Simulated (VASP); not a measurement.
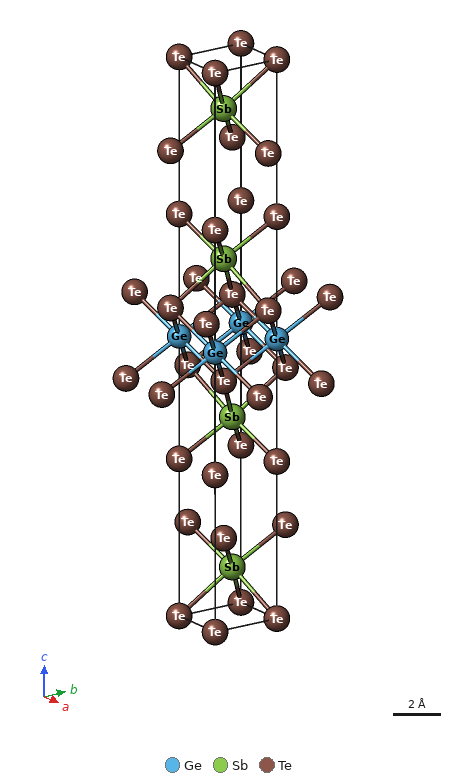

Figure 1. The structure as given in the input (ball-and-stick view of the cell of the calculation, seen slightly off an axis; bonded neighbours outside the cell are drawn too). Near neighbours in the crystal (not all of them lie inside the picture): Ge has 6 Te at 3.00 Å; Sb has 6 Te at 3.00 to 3.19 Å; Te has 3 Sb at 3.00 to 3.01 Å; Te has 3 Ge at 3.00 Å and 3 Sb at 3.19 Å; Te has 6 Sb at 3.18 Å.

# GeSb4Te7: geometry relaxation (part 1 of 6)

System: GeSb4Te7 (P-3m1, 12 atoms in the cell).
Method: Kohn-Sham DFT of a periodic cell, LDA, VASP PAW LDA potentials, recommended (VASP 6.6.1).

The structure derives from a Materials Project entry. The run did not end well.

**INCAR**
```
SYSTEM = GeSb4Te7
PREC = Accurate
ENCUT = 600
EDIFF = 1E-6
ISMEAR = -1
SIGMA = 0.05
LREAL = .FALSE.
LASPH = .TRUE.
NELM = 100
ALGO = Fast
ISIF = 3
LWAVE = .FALSE.
LCHARG = .FALSE.
GGA = CA
IBRION = 2
NSW = 60
EDIFFG = -0.02
KPAR = 4
```

**KPOINTS**
```
Automatic mesh
0
G
  9 9 2
  0 0 0
```

**POSCAR**
```
GeSb4Te7
1.0
    4.2893002584      0.0000000000      0.0000000000
   -2.1446501292      3.7146429882      0.0000000000
    0.0000000000      0.0000000000     24.6377784500
Ge Sb Te
1 4 7
Direct
    0.0000000000      0.0000000000      0.5000000000
    0.6666666700      0.3333333300      0.9188986200
    0.3333333300      0.6666666700      0.3497515000
    0.3333333300      0.6666666700      0.0811013800
    0.6666666700      0.3333333300      0.6502485000
    0.3333333300      0.6666666700      0.8497318700
    0.6666666700      0.3333333300      0.1502681300
    0.0000000000      0.0000000000      0.7189782900
    0.6666666700      0.3333333300      0.4313943000
    0.3333333300      0.6666666700      0.5686057000
    0.0000000000      0.0000000000      0.0000000000
    0.0000000000      0.0000000000      0.2810217100
```

Hardware: 4 threads of Intel Xeon @ 2.90GHz (Ice Lake), 64 GiB of memory available, shared host.

Command:
```bash
cat potpaw_LDA.64/Ge_d/POTCAR potpaw_LDA.64/Sb/POTCAR potpaw_LDA.64/Te/POTCAR > POTCAR
mpirun -np 4 vasp_std > vasp.out
```

**OSZICAR**
```
N       E                     dE             d eps       ncg     rms          rms(c)
DAV:   1     0.652428422685E+03    0.65243E+03   -0.29574E+04  2283   0.184E+03
DAV:   2     0.492447128298E+02   -0.60318E+03   -0.58946E+03  2482   0.370E+02
DAV:   3    -0.452460337745E+02   -0.94491E+02   -0.90907E+02  2571   0.139E+02
DAV:   4    -0.521996202053E+02   -0.69536E+01   -0.67251E+01  2569   0.398E+01
DAV:   5    -0.525445460424E+02   -0.34493E+00   -0.34181E+00  3248   0.851E+00    0.124E+01
RMM:   6    -0.521351940286E+02    0.40935E+00   -0.95638E-01  2585   0.254E+00    0.752E+00
RMM:   7    -0.521813486556E+02   -0.46155E-01   -0.12218E+00  2572   0.241E+00    0.115E+00
RMM:   8    -0.521386111356E+02    0.42738E-01   -0.26055E-01  2725   0.143E+00    0.700E-01
RMM:   9    -0.521197649686E+02    0.18846E-01   -0.50394E-02  2650   0.723E-01    0.509E-01
RMM:  10    -0.521198244250E+02   -0.59456E-04   -0.21847E-02  2902   0.365E-01    0.242E-01
RMM:  11    -0.521200456321E+02   -0.22121E-03   -0.36117E-03  3390   0.177E-01    0.770E-02
RMM:  12    -0.521200938910E+02   -0.48259E-04   -0.10959E-03  3310   0.755E-02    0.445E-02
RMM:  13    -0.521200956217E+02   -0.17307E-05   -0.26910E-04  2773   0.404E-02    0.205E-02
RMM:  14    -0.521200884740E+02    0.71477E-05   -0.14340E-04  2511   0.276E-02    0.127E-02
RMM:  15    -0.521200868886E+02    0.15853E-05   -0.29819E-05  2689   0.142E-02    0.781E-03
RMM:  16    -0.521200873402E+02   -0.45153E-06   -0.11908E-05  2023   0.696E-03    0.321E-03
RMM:  17    -0.521200876451E+02   -0.30495E-06   -0.33058E-06  1378   0.432E-03
   1 F= -.52120088E+02 E0= -.52119828E+02  d E =-.521201E+02
       N       E                     dE             d eps       ncg     rms          rms(c)
DAV:   1    -0.539163968571E+02   -0.17963E+01   -0.31124E+01  2688   0.324E+01    0.902E+00
RMM:   2    -0.526832429497E+02    0.12332E+01   -0.20738E+00  2501   0.801E+00    0.380E+00
RMM:   3    -0.522896796610E+02    0.39356E+00   -0.78489E-01  2259   0.418E+00    0.119E+00
RMM:   4    -0.522453531404E+02    0.44327E-01   -0.16084E-01  2709   0.159E+00    0.106E+00
RMM:   5    -0.522433406993E+02    0.20124E-02   -0.22529E-02  3076   0.824E-01    0.915E-01
RMM:   6    -0.522412789112E+02    0.20618E-02   -0.32992E-02  2451   0.875E-01    0.841E-01
RMM:   7    -0.522360023330E+02    0.52766E-02   -0.15325E-02  2386   0.614E-01    0.105E-01
RMM:   8    -0.522361950719E+02   -0.19274E-03   -0.32079E-03  2905   0.212E-01    0.103E-01
RMM:   9    -0.522363519844E+02   -0.15691E-03   -0.60823E-04  2531   0.128E-01    0.103E-01
RMM:  10    -0.522363033745E+02    0.48610E-04   -0.24754E-04  3143   0.561E-02    0.107E-01
RMM:  11    -0.522362667594E+02    0.36615E-04   -0.19247E-04  2640   0.365E-02    0.299E-02
RMM:  12    -0.522362731680E+02   -0.64086E-05   -0.46769E-05  3363   0.199E-02    0.359E-02
RMM:  13    -0.522362728894E+02    0.27853E-06   -0.10606E-05  2396   0.882E-03    0.290E-02
RMM:  14    -0.522362735576E+02   -0.66818E-06   -0.14384E-05  2577   0.117E-02    0.219E-02
RMM:  15    -0.522362746759E+02   -0.11183E-05   -0.47975E-06  2000   0.688E-03    0.255E-02
RMM:  16    -0.522362744866E+02    0.18925E-06   -0.73191E-07  1284   0.381E-03
   2 F= -.52236274E+02 E0= -.52235883E+02  d E =-.116187E+00
       N       E                     dE             d eps       ncg     rms          rms(c)
DAV:   1    -0.524720072717E+02   -0.23573E+00   -0.36884E+00  2785   0.127E+01    0.297E+00
RMM:   2    -0.523335854746E+02    0.13842E+00   -0.21666E-01  2554   0.260E+00    0.129E+00
RMM:   3    -0.522877012871E+02    0.45884E-01   -0.10054E-01  2282   0.161E+00    0.374E-01
RMM:   4    -0.522826578945E+02    0.50434E-02   -0.19791E-02  2696   0.543E-01    0.309E-01
RMM:   5    -0.522825768132E+02    0.81081E-04   -0.29162E-03  3172   0.261E-01    0.302E-01
RMM:   6    -0.522823380265E+02    0.23879E-03   -0.76467E-04  2743   0.137E-01    0.195E-01
RMM:   7    -0.522818527145E+02    0.48531E-03   -0.12948E-03  2489   0.128E-01    0.998E-02
RMM:   8    -0.522817849425E+02    0.67772E-04   -0.21464E-04  2528   0.673E-02    0.379E-02
RMM:   9    -0.522817839109E+02    0.10316E-05   -0.95868E-05  2908   0.380E-02    0.241E-02
RMM:  10    -0.522817889662E+02   -0.50553E-05   -0.15585E-05  2514   0.173E-02    0.249E-02
RMM:  11    -0.522817858699E+02    0.30963E-05   -0.34352E-05  2613   0.140E-02    0.840E-03
RMM:  12    -0.522817858518E+02    0.18091E-07   -0.42697E-06  1993   0.788E-03
   3 F= -.52281786E+02 E0= -.52281450E+02  d E =-.161698E+00
       N       E                     dE             d eps       ncg     rms          rms(c)
DAV:   1    -0.523089276109E+02   -0.27142E-01   -0.74519E-01  2325   0.385E+00    0.637E-01
RMM:   2    -0.523057654481E+02    0.31622E-02   -0.41100E-02  2626   0.952E-01    0.275E-01
RMM:   3    -0.523044535931E+02    0.13119E-02   -0.10463E-02  2545   0.435E-01    0.133E-01
RMM:   4    -0.523042539885E+02    0.19960E-03   -0.22950E-03  2815   0.178E-01    0.905E-02
RMM:   5    -0.523041318355E+02    0.12215E-03   -0.48371E-04  2671   0.947E-02    0.539E-02
RMM:   6    -0.523041170137E+02    0.14822E-04   -0.18134E-04  2844   0.511E-02    0.189E-02
RMM:   7    -0.523041183044E+02   -0.12907E-05   -0.48048E-05  3103   0.241E-02    0.912E-03
RMM:   8    -0.523041187487E+02   -0.44431E-06   -0.13180E-05  2349   0.106E-02    0.524E-03
RMM:   9    -0.523041189309E+02   -0.18216E-06   -0.32151E-06  1379   0.560E-03
   4 F= -.52304119E+02 E0= -.52303761E+02  d E =-.223331E-01
       N       E                     dE             d eps       ncg     rms          rms(c)
DAV:   1    -0.523300523956E+02   -0.25934E-01   -0.20177E+00  2250   0.633E+00    0.104E+00
RMM:   2    -0.523214807399E+02    0.85717E-02   -0.11149E-01  2626   0.157E+00    0.455E-01
RMM:   3    -0.523179592774E+02    0.35215E-02   -0.28366E-02  2563   0.714E-01    0.226E-01
RMM:   4    -0.523173710145E+02    0.58826E-03   -0.63059E-03  2806   0.295E-01    0.156E-01
RMM:   5    -0.523170156382E+02    0.35538E-03   -0.13228E-03  2664   0.158E-01    0.934E-02
RMM:   6    -0.523169716070E+02    0.44031E-04   -0.51908E-04  2850   0.863E-02    0.318E-02
RMM:   7    -0.523169755609E+02   -0.39539E-05   -0.13490E-04  3235   0.405E-02    0.154E-02
RMM:   8    -0.523169767997E+02   -0.12388E-05   -0.36994E-05  2791   0.167E-02    0.885E-03
RMM:   9    -0.523169773335E+02   -0.53375E-06   -0.89329E-06  1906   0.847E-03
   5 F= -.52316977E+02 E0= -.52316542E+02  d E =-.351915E-01
       N       E                     dE             d eps       ncg     rms          rms(c)
DAV:   1    -0.523321783794E+02   -0.15202E-01   -0.78872E-01  2280   0.327E+00    0.590E-01
RMM:   2    -0.523323295538E+02   -0.15117E-03   -0.37906E-02  2565   0.843E-01    0.247E-01
RMM:   3    -0.523317679873E+02    0.56157E-03   -0.62887E-03  2718   0.335E-01    0.190E-01
RMM:   4    -0.523314621915E+02    0.30580E-03   -0.17263E-03  2797   0.165E-01    0.932E-02
RMM:   5    -0.523313628680E+02    0.99323E-04   -0.58716E-04  2970   0.872E-02    0.357E-02
RMM:   6    -0.523313581478E+02    0.47202E-05   -0.12018E-04  3249   0.407E-02    0.170E-02
RMM:   7    -0.523313597299E+02   -0.15821E-05   -0.26949E-05  2933   0.168E-02    0.706E-03
RMM:   8    -0.523313600910E+02   -0.36112E-06   -0.56330E-06  1820   0.735E-03
   6 F= -.52331360E+02 E0= -.52330858E+02  d E =-.143828E-01
       N       E                     dE             d eps       ncg     rms          rms(c)
DAV:   1    -0.523686295249E+02   -0.37270E-01   -0.71012E+00  2160   0.978E+00    0.174E+00
RMM:   2    -0.523701378185E+02   -0.15083E-02   -0.34913E-01  2569   0.253E+00    0.746E-01
RMM:   3    -0.523651702456E+02    0.49676E-02   -0.58387E-02  2706   0.102E+00    0.567E-01
RMM:   4    -0.523631888480E+02    0.19814E-02   -0.15877E-02  2853   0.490E-01    0.315E-01
RMM:   5    -0.523618080152E+02    0.13808E-02   -0.55770E-03  2915   0.262E-01    0.114E-01
RMM:   6    -0.523617490834E+02    0.58932E-04   -0.12183E-03  3247   0.131E-01    0.471E-02
RMM:   7    -0.523617620607E+02   -0.12977E-04   -0.25767E-04  3265   0.544E-02    0.223E-02
RMM:   8    -0.523617655761E+02   -0.35154E-05   -0.52300E-05  3164   0.213E-02    0.127E-02
RMM:   9    -0.523617658306E+02   -0.25453E-06   -0.12079E-05  2172   0.860E-03    0.324E-03
RMM:  10    -0.523617661032E+02   -0.27263E-06   -0.40355E-06  1398   0.521E-03
   7 F= -.52361766E+02 E0= -.52361007E+02  d E =-.447888E-01
       N       E                     dE             d eps       ncg     rms          rms(c)
DAV:   1    -0.523812430198E+02   -0.19477E-01   -0.28277E+01  2176   0.195E+01    0.355E+00
RMM:   2    -0.523914201033E+02   -0.10177E-01   -0.14621E+00  2580   0.506E+00    0.152E+00
RMM:   3    -0.523726529253E+02    0.18767E-01   -0.25083E-01  2717   0.208E+00    0.112E+00
RMM:   4    -0.523700846570E+02    0.25683E-02   -0.68800E-02  2900   0.975E-01    0.777E-01
RMM:   5    -0.523605495140E+02    0.95351E-02   -0.24563E-02  2871   0.548E-01    0.267E-01
RMM:   6    -0.523602752207E+02    0.27429E-03   -0.61347E-03  3208   0.291E-01    0.868E-02
RMM:   7    -0.523602921965E+02   -0.16976E-04   -0.11838E-03  3247   0.125E-01    0.522E-02
RMM:   8    -0.523603097064E+02   -0.17510E-04   -0.26467E-04  3467   0.465E-02    0.324E-02
RMM:   9    -0.523603114190E+02   -0.17126E-05   -0.42376E-05  3030   0.176E-02    0.598E-03
RMM:  10    -0.523603126808E+02   -0.12618E-05   -0.15340E-05  1808   0.771E-03    0.238E-03
RMM:  11    -0.523603131087E+02   -0.42789E-06   -0.53624E-06  1387   0.495E-03
   8 F= -.52360313E+02 E0= -.52358881E+02  d E =-.433358E-01
       N       E                     dE             d eps       ncg     rms          rms(c)
DAV:   1    -0.523785527284E+02   -0.18240E-01   -0.81253E+00  2160   0.108E+01    0.189E+00
RMM:   2    -0.523823074315E+02   -0.37547E-02   -0.41171E-01  2604   0.270E+00    0.889E-01
RMM:   3    -0.523774634216E+02    0.48440E-02   -0.69958E-02  2811   0.110E+00    0.737E-01
RMM:   4    -0.523754325735E+02    0.20308E-02   -0.20416E-02  2855   0.528E-01    0.425E-01
RMM:   5    -0.523720992150E+02    0.33334E-02   -0.81482E-03  2758   0.305E-01    0.115E-01
RMM:   6    -0.523720093155E+02    0.89899E-04   -0.18846E-03  3079   0.164E-01    0.532E-02
RMM:   7    -0.523720236332E+02   -0.14318E-04   -0.47935E-04  3246   0.749E-02    0.362E-02
RMM:   8    -0.523720289227E+02   -0.52896E-05   -0.83496E-05  3335   0.281E-02    0.150E-02
RMM:   9    -0.523720290001E+02   -0.77410E-07   -0.15783E-05  2519   0.118E-02    0.356E-03
RMM:  10    -0.523720291502E+02   -0.15002E-06   -0.50604E-06  1535   0.599E-03
   9 F= -.52372029E+02 E0= -.52370982E+02  d E =-.550518E-01
       N       E                     dE             d eps       ncg     rms          rms(c)
DAV:   1    -0.524000979153E+02   -0.28069E-01   -0.95880E-01  2280   0.500E+00    0.824E-01
RMM:   2    -0.523902188531E+02    0.98791E-02   -0.53536E-02  2631   0.118E+00    0.423E-01
RMM:   3    -0.523865886087E+02    0.36302E-02   -0.12486E-02  2616   0.554E-01    0.220E-01
RMM:   4    -0.523857731994E+02    0.81541E-03   -0.29997E-03  2741   0.237E-01    0.112E-01
RMM:   5    -0.523858153325E+02   -0.42133E-04   -0.98332E-04  2892   0.125E-01    0.854E-02
RMM:   6    -0.523857199193E+02    0.95413E-04   -0.22545E-04  2816   0.606E-02    0.267E-02
RMM:   7    -0.523857227418E+02   -0.28226E-05   -0.64755E-05  3055   0.315E-02    0.868E-03
RMM:   8    -0.523857229256E+02   -0.18376E-06   -0.12413E-05  2647   0.149E-02    0.548E-03
RMM:   9    -0.523857228646E+02    0.60951E-07   -0.21801E-06  1402   0.647E-03
  10 F= -.52385723E+02 E0= -.52384538E+02  d E =-.136937E-01
       N       E                     dE             d eps       ncg     rms          rms(c)
DAV:   1    -0.524909669754E+02   -0.10524E+00   -0.68392E+00  2200   0.133E+01    0.228E+00
RMM:   2    -0.524201197098E+02    0.70847E-01   -0.39139E-01  2640   0.319E+00    0.115E+00
RMM:   3    -0.523945057983E+02    0.25614E-01   -0.92016E-02  2624   0.148E+00    0.590E-01
RMM:   4    -0.523893792671E+02    0.51265E-02   -0.21191E-02  2745   0.630E-01    0.320E-01
RMM:   5    -0.523893665158E+02    0.12751E-04   -0.71985E-03  2883   0.334E-01    0.264E-01
RMM:   6    -0.523886266181E+02    0.73990E-03   -0.14916E-03  2825   0.168E-01    0.672E-02
RMM:   7    -0.523886357223E+02   -0.91042E-05   -0.50305E-04  3019   0.931E-02    0.216E-02
RMM:   8    -0.523886406345E+02   -0.49121E-05   -0.10484E-04  3370   0.417E-02    0.185E-02
RMM:   9    -0.523886415553E+02   -0.92087E-06   -0.15073E-05  2523   0.153E-02    0.792E-03
RMM:  10    -0.523886413739E+02    0.18140E-06   -0.51137E-06  1690   0.780E-03
  11 F= -.52388641E+02 E0= -.52387096E+02  d E =-.166122E-01
       N       E                     dE             d eps       ncg     rms          rms(c)
DAV:   1    -0.524134229505E+02   -0.24781E-01   -0.13157E+00  2198   0.600E+00    0.967E-01
RMM:   2    -0.523998285990E+02    0.13594E-01   -0.74680E-02  2656   0.140E+00    0.510E-01
RMM:   3    -0.523947899136E+02    0.50387E-02   -0.17371E-02  2652   0.661E-01    0.270E-01
RMM:   4    -0.523935732599E+02    0.12167E-02   -0.43269E-03  2698   0.287E-01    0.125E-01
RMM:   5    -0.523936429660E+02   -0.69706E-04   -0.13593E-03  2898   0.149E-01    0.101E-01
RMM:   6    -0.523935256717E+02    0.11729E-03   -0.32361E-04  2857   0.738E-02    0.341E-02
RMM:   7    -0.523935289974E+02   -0.33257E-05   -0.78199E-05  3055   0.344E-02    0.111E-02
RMM:   8    -0.523935292695E+02   -0.27214E-06   -0.15439E-05  2723   0.169E-02    0.616E-03
RMM:   9    -0.523935291665E+02    0.10302E-06   -0.39961E-06  1638   0.767E-03
  12 F= -.52393529E+02 E0= -.52392138E+02  d E =-.215000E-01
       N       E                     dE             d eps       ncg     rms          rms(c)
DAV:   1    -0.524022901517E+02   -0.87609E-02   -0.43384E-01  2210   0.223E+00    0.294E-01
RMM:   2    -0.524044457063E+02   -0.21556E-02   -0.27708E-02  2449   0.579E-01    0.142E-01
RMM:   3    -0.524049541454E+02   -0.50844E-03   -0.51730E-03  2870   0.239E-01    0.162E-01
RMM:   4    -0.524049105061E+02    0.43639E-04   -0.74474E-04  2818   0.102E-01    0.810E-02
RMM:   5    -0.524049191431E+02   -0.86370E-05   -0.22710E-04  2805   0.478E-02    0.322E-02
RMM:   6    -0.524049055975E+02    0.13546E-04   -0.49659E-05  2837   0.240E-02    0.171E-02
RMM:   7    -0.524049017373E+02    0.38602E-05   -0.15351E-05  2609   0.152E-02    0.180E-02
RMM:   8    -0.524049007174E+02    0.10199E-05   -0.89124E-06  2262   0.899E-03    0.961E-03
RMM:   9    -0.524049005546E+02    0.16282E-06   -0.29896E-06  1628   0.493E-03
  13 F= -.52404901E+02 E0= -.52403464E+02  d E =-.113714E-01
       N       E                     dE             d eps       ncg     rms          rms(c)
DAV:   1    -0.524031278603E+02    0.17729E-02   -0.38939E+00  2160   0.668E+00    0.893E-01
RMM:   2    -0.524226893430E+02   -0.19561E-01   -0.25313E-01  2448   0.174E+00    0.424E-01
RMM:   3    -0.524274048289E+02   -0.47155E-02   -0.47675E-02  2881   0.721E-01    0.491E-01
RMM:   4    -0.524270019718E+02    0.40286E-03   -0.66518E-03  2901   0.307E-01    0.246E-01
RMM:   5    -0.524270825292E+02   -0.80557E-04   -0.19180E-03  2911   0.142E-01    0.101E-01
RMM:   6    -0.524269742620E+02    0.10827E-03   -0.49160E-04  2954   0.716E-02    0.543E-02
RMM:   7    -0.524269389990E+02    0.35263E-04   -0.12484E-04  2721   0.446E-02    0.548E-02
RMM:   8    -0.524269264195E+02    0.12580E-04   -0.77112E-05  2682   0.267E-02    0.289E-02
RMM:   9    -0.524269285380E+02   -0.21185E-05   -0.19958E-05  3086   0.133E-02    0.304E-02
RMM:  10    -0.524269263635E+02    0.21745E-05   -0.10205E-05  2197   0.720E-03    0.252E-02
RMM:  11    -0.524269270828E+02   -0.71930E-06   -0.34979E-06  1742   0.496E-03
  14 F= -.52426927E+02 E0= -.52425369E+02  d E =-.333979E-01
       N       E                     dE             d eps       ncg     rms          rms(c)
DAV:   1    -0.523151915069E+02    0.11173E+00   -0.15470E+01  2160   0.133E+01    0.188E+00
RMM:   2    -0.523960696787E+02   -0.80878E-01   -0.10476E+00  2440   0.351E+00    0.867E-01
RMM:   3    -0.524158539143E+02   -0.19784E-01   -0.19815E-01  2901   0.146E+00    0.100E+00
RMM:   4    -0.524140997454E+02    0.17542E-02   -0.25644E-02  2916   0.616E-01    0.499E-01
RMM:   5    -0.524140486706E+02    0.51075E-04   -0.62188E-03  3021   0.274E-01    0.223E-01
```

Timing: the LDA cell relaxation behind this (12 atoms in its input) was stopped at its time limit after 1.9 h of wall time on 4 MPI ranks of Intel Xeon Platinum 8375C (Ice Lake). The machine was shared with other jobs.
